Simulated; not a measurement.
# Calculations on CoSi2

**1. Relaxation**

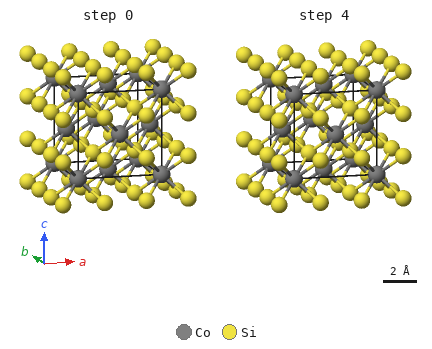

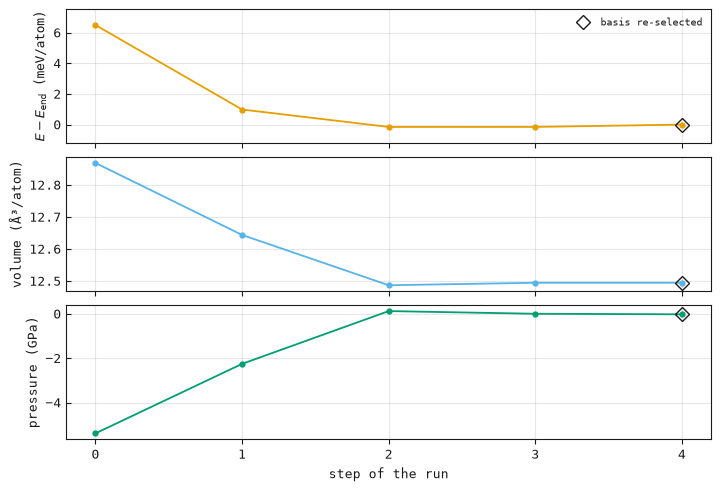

First and last geometry of a relaxation of crystalline CoSi2 (set up in Fm-3m), with the history of the run. The picture is a ball-and-stick view of the conventional cell (4 times the calculation's cell), seen slightly off an axis. Lengths and directions refer to the drawn axes.

All numbers below come from DFT PBEsol, scalar-relativistic, plane waves, PAW.

Input file:
```yaml
crystal:
  lattice:
    - [0.0, 2.6825, 2.6825]
    - [2.6825, 0.0, 2.6825]
    - [2.6825, 2.6825, 0.0]
  atoms:
    - { symbol: Co, position: [0.0, 0.0, 0.0] }
    - { symbol: Si, position: [0.25, 0.25, 0.25] }
    - { symbol: Si, position: [0.75, 0.75, 0.75] }
basis:
  ecutwfc: 420
kpoints:
  mp_grid: { grid: [14, 14, 14] }
hamiltonian:
  xc: pbesol
scf:
  occupations: { method: gaussian, width: 0.1 }
output:
  forces: true
  stress: true
  eigenvalues: true
  write_density: true
  write_potential: true
  elf: true
  volumetric_format: npy
relax:
  adjacent_minimum: "off"
  f_tol: 0.005
  max_steps: 80
  cell: { stress_tol: 0.05 }
```

Command:
```bash
dft run input.yaml --threads 1 --pin off --max-ram 2560MiB --backend cpu --events-out ev --progress --plain --runs-dir out
```

**Read the history and describe the run.**

It converged. No atom moves by more than 0.005 Å relative to the cell. The volume changes by −2.9 %, with a = b = c 5.365 → 5.313 Å (−1.0 %). Among the contacts that change: Co1–Si2 2.323 → 2.300 Å. The space group stays Fm-3m (No. 225). Over 3 accepted moves (4 points after the start) the energy falls by 6.5 meV per atom. All forces vanish by symmetry, so only the cell relaxes. Pressure: −5.39 GPa at the start and −0.02 GPa at the end. The SCF was repeated once at an unchanged geometry on a basis and grid sized afresh for the cell, which shifted the energy by 0.2 meV per atom at most. The run took 12 s on 1 thread of Intel(R) Xeon(R) 6975P-C (Granite Rapids) (shared host), peak memory 0.4 GiB.

```json
{"step": "0", "E − E(0), meV/atom": "0.00", "pressure, GPa": "-5.39", "volume, Å³/atom": "12.869", "note": ""}
{"step": "1", "E − E(0), meV/atom": "-5.51", "pressure, GPa": "-2.26", "volume, Å³/atom": "12.644", "note": ""}
{"step": "2", "E − E(0), meV/atom": "-6.65", "pressure, GPa": "0.12", "volume, Å³/atom": "12.487", "note": ""}
{"step": "3", "E − E(0), meV/atom": "-6.65", "pressure, GPa": "0.00", "volume, Å³/atom": "12.494", "note": ""}
{"step": "4", "E − E(0), meV/atom": "-6.49", "pressure, GPa": "-0.02", "volume, Å³/atom": "12.494", "note": "same geometry, new basis"}
```

**2. Scan**

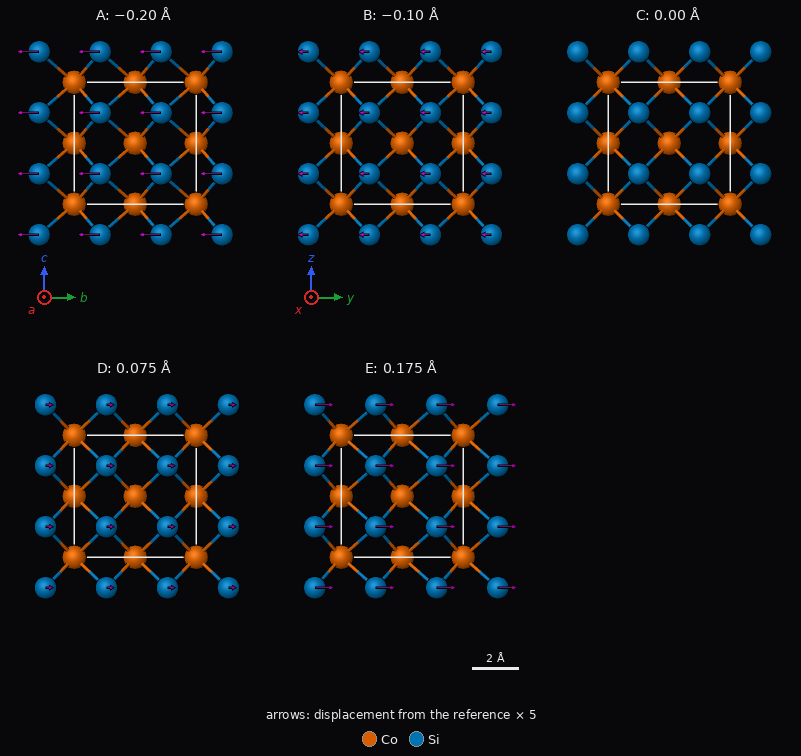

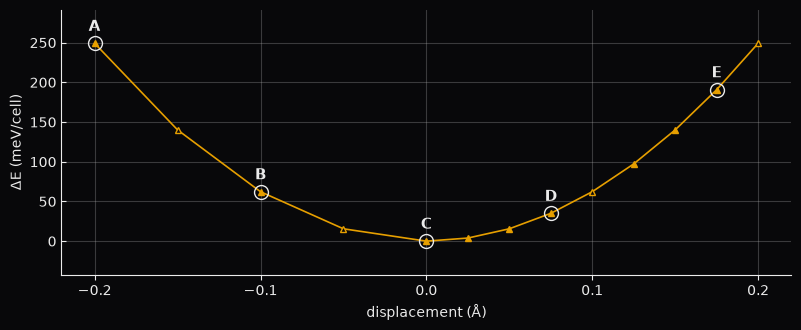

Solid CoSi2 (Fm-3m): the whole Si sublattice is shifted rigidly, along Cartesian [0 1 0], all else fixed. The lettered frames are marked on the plot. Hollow markers are points alike by symmetry, not computed again. Style: ball-and-stick. Shown: the conventional cell (4 times the calculation's cell), along the a axis. Purple arrows: displacements from the reference. Lengths and directions refer to the drawn axes.

Level of theory: DFT PBEsol, scalar-relativistic, plane waves, PAW. Set-up: plane-wave cutoff 420 eV; k-point mesh 16 × 16 × 16; occupations gaussian; smearing width 0.15 eV; no spin polarisation. Energies (free energies at the smearing named) are counted from the relaxed crystal.

Question: Describe the profile.

Answer: The lowest computed point lies at the displacement 0.00 Å (0.0 meV/cell). A fit over the points gives a curvature at zero of about 12 eV/Å² per cell. The well is symmetric. At the highest point the shortest interatomic distance is 2.19 Å, against 2.30 Å in the reference. The distortion takes the space group from Fm-3m to I4mm.

The computed points:

```
displacement (Å)  ΔE (meV/cell)
          −0.200          249.1
          −0.150          140.1
          −0.100           62.3
          −0.050           15.6
           0.000            0.0
           0.025            3.9
           0.050           15.6
           0.075           35.0
           0.100           62.3
           0.125           97.3
           0.150          140.1
           0.175          190.7
           0.200          249.1
```

Points that are alike by symmetry were computed once.

**3. Scan**

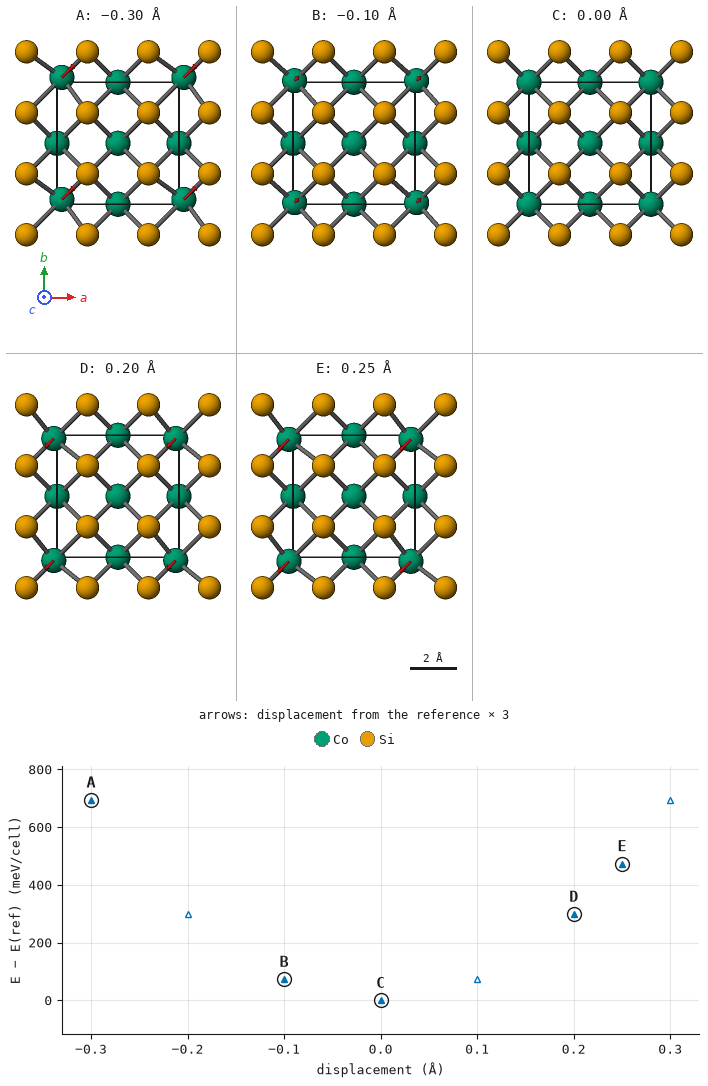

A crystal of CoSi2 (Fm-3m): a Co atom (one in each cell of 12 atoms) is moved towards the nearest copy of atom 2 (Co) at 3.757 Å, all else fixed. The lettered frames are marked on the plot. Hollow markers are points alike by symmetry, not computed again. A ball-and-stick model of the cell of the calculation, seen along the c axis. Red arrows: displacements from the reference.

Level of theory: DFT PBEsol, scalar-relativistic, plane waves, PAW. Settings: plane-wave cutoff 420 eV; k-point mesh 10 × 10 × 10; occupations gaussian; smearing width 0.15 eV; no spin polarisation. Energies (free energies at the smearing named) are counted from the relaxed crystal.

Q: Read off the main features of the energy profile.

A: The lowest computed point lies at the displacement 0.00 Å (0 meV/cell). A fit over the points gives a curvature at zero of about 15 eV/Å². The well is symmetric. At the highest point the shortest interatomic distance is 2.06 Å, against 2.30 Å in the reference. The distortion takes the space group from Fm-3m to Amm2.
